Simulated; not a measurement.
System: MgSnB₂O₆, space group R-3 (No. 148), 10 atoms in the cell, a database entry, rescaled.

```
Sn B O Mg
1.0
     2.34224    4.05687    0.00000
    -2.34224    4.05687    0.00000
    -2.34224    1.35229    4.95286
Sn B O Mg
1 2 6 1
Direct
  0.50000 0.00000 0.50000
  0.27000 0.46000 0.81000
  0.73000 0.54000 0.19000
  0.52400 0.24300 0.73500
  0.23300 0.78900 0.73500
  0.97800 0.49800 0.73500
  0.47600 0.75700 0.26500
  0.76700 0.21100 0.26500
  0.02200 0.50200 0.26500
  0.00000 0.00000 0.00000
```

Level of theory: DFT with PBE, PAW plane waves, no spin polarisation, 6×6×6 k mesh, Fermi-Dirac smearing of 0.013 eV.

What Bader charges does it give?

The Bader charges are Sn +2.50 e, B +2.32 e, Mg +1.74 e and O −1.48 e. Summed over the cell, B gives up most (4.6 e) and O takes most (8.9 e).

The atoms aren't at rest in this cell (largest force 4.8 eV/Å), so the relaxed material can differ. The cell is at 16 GPa in this functional.

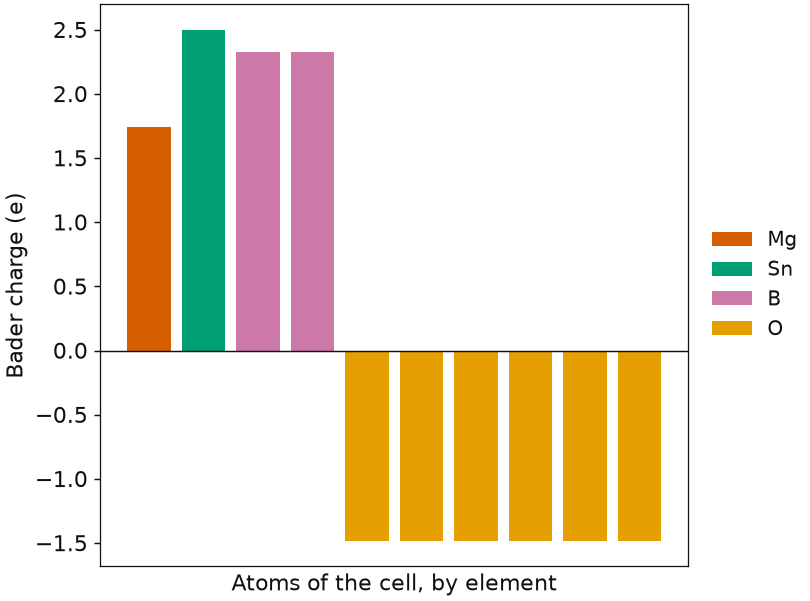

Bader charges of the atoms (positive: electrons lost).

Cost: the run behind this (10 atoms in its input) took 1.7 min (wall time) on one thread (processor not recorded). The program was a development build.
